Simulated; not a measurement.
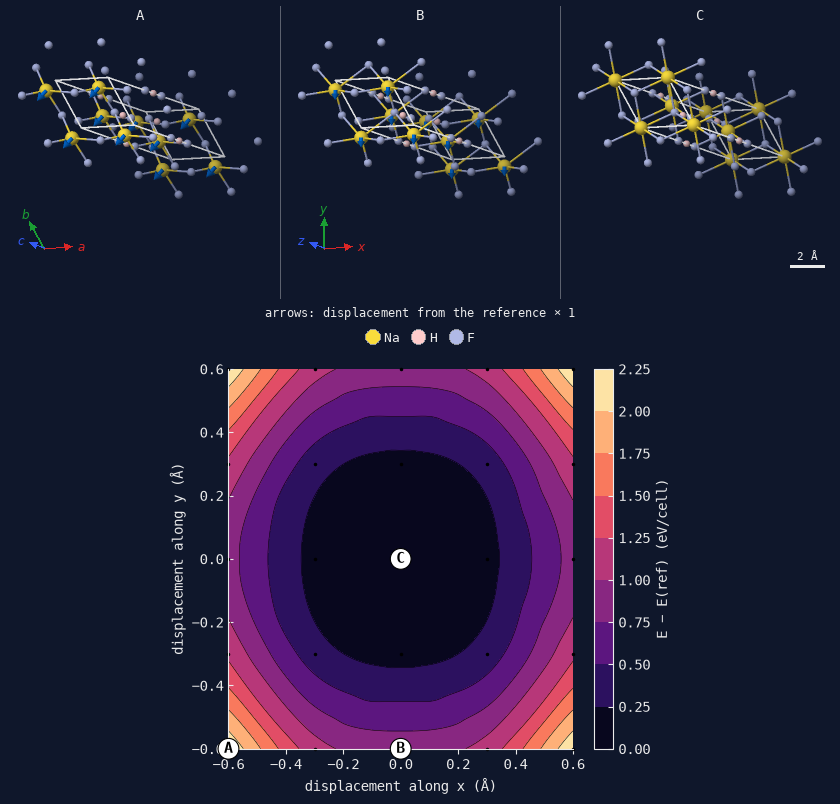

Energy scan for solid NaHF$_{2}$ (R-3m), in which the Na atom (one in each cell of 4 atoms) is moved over the plane of the Cartesian directions x and y, all else fixed. The map is interpolated between the computed points (dots). The lettered frames are marked on it. Style: ball-and-stick. Shown: the conventional cell (3 times the calculation's cell), nearly along the normal of the scanned plane, with a slight tilt. Blue arrows: displacements from the reference. Lengths and directions refer to the drawn axes.

Computed with DFT PBEsol, scalar-relativistic, plane waves, PAW. Set-up: plane-wave cutoff 420 eV; k-point mesh 12 × 12 × 12; occupations gaussian; smearing width 0.05 eV; no spin polarisation. Energies (free energies at the smearing named) are counted from the cell as listed in its source, which wasn't relaxed.

Describe the energy landscape.

In pairs of (displacement along x (Å); displacement along y (Å)): the lowest computed point lies at (0.00, 0.00) (0.00 eV/cell), the highest at (−0.60, −0.60), (0.60, 0.60), (−0.60, 0.60), (0.60, −0.60) (2.20 eV/cell).  Over the ranges scanned the energy rises by about as much along both axes. The frames lie at A (−0.60, −0.60): 2.20 eV/cell, B (0.00, −0.60): 0.89 eV/cell, C (0.00, 0.00): 0.00 eV/cell.

The computed points:

Rows: displacement along x (Å); columns: displacement along y (Å); values in eV/cell.

```csv
,−0.60,−0.30,0.00,0.30,0.60
−0.60,2.20,1.20,0.85,1.20,2.20
−0.30,1.12,0.38,0.17,0.38,1.12
0.00,0.89,0.17,0.00,0.17,0.89
0.30,1.12,0.38,0.17,0.38,1.12
0.60,2.20,1.20,0.85,1.20,2.20
```

Time and hardware: 9 of the runs behind this (PBEsol single point; inputs of 4 atoms) took 6 to 85 s of wall time each (median 26 s), on one thread of Arm Neoverse V1. Launch command: `dft run input.yaml --threads 1 --pin off --max-ram 2560MiB --backend cpu --events-out ev --progress --plain --runs-dir out`. The hosts were shared, and the program was a development build.
